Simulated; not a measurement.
System: Li₂O, space group Fm-3m (No. 225).

The given structure:
```xyz
3
Lattice="0.0000 2.2900 2.2900 2.2900 0.0000 2.2900 2.2900 2.2900 0.0000" Properties=species:S:1:pos:R:3 pbc="T T T"
Li    1.1450    1.1450    1.1450
Li    3.4349    3.4349    3.4349
O     0.0000    0.0000    0.0000
```

Calculation: Born effective charges by linear response at the zone centre, in units of the proton charge, Cartesian axes of the given cell; DFT, PBEsol, plane waves, PAW. Level: PBEsol, no spin polarisation.

- periodic directions: 3
- potentials: PAW
- wave cutoff: 420 eV
- k mesh: 8×8×8

Describe the result: the mean Born effective charge of each atom. The cases: Li 1; Li 2; O.

The largest in size is that of O, −1.79 e, and the charges add up to 0.00 e. The charges are isotropic.

```csv
atom,mean Born effective charge (e)
Li 1,0.897
Li 2,0.897
O,-1.795
```

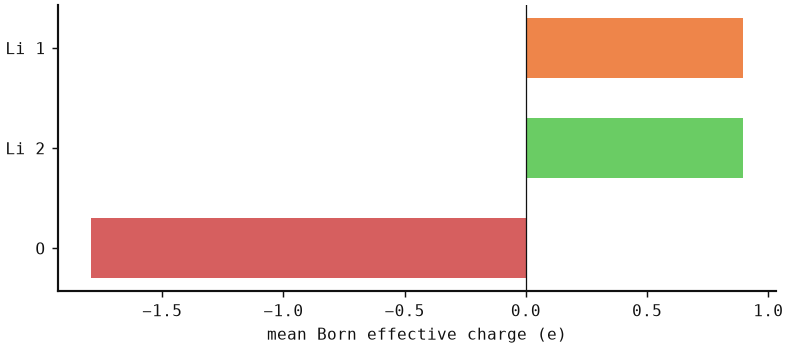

Run time: the PBEsol phonon run behind this needed 8.8 s (wall time) on 2 threads of Arm Neoverse N1. The host was shared, so the time is rough. The program was a development build.
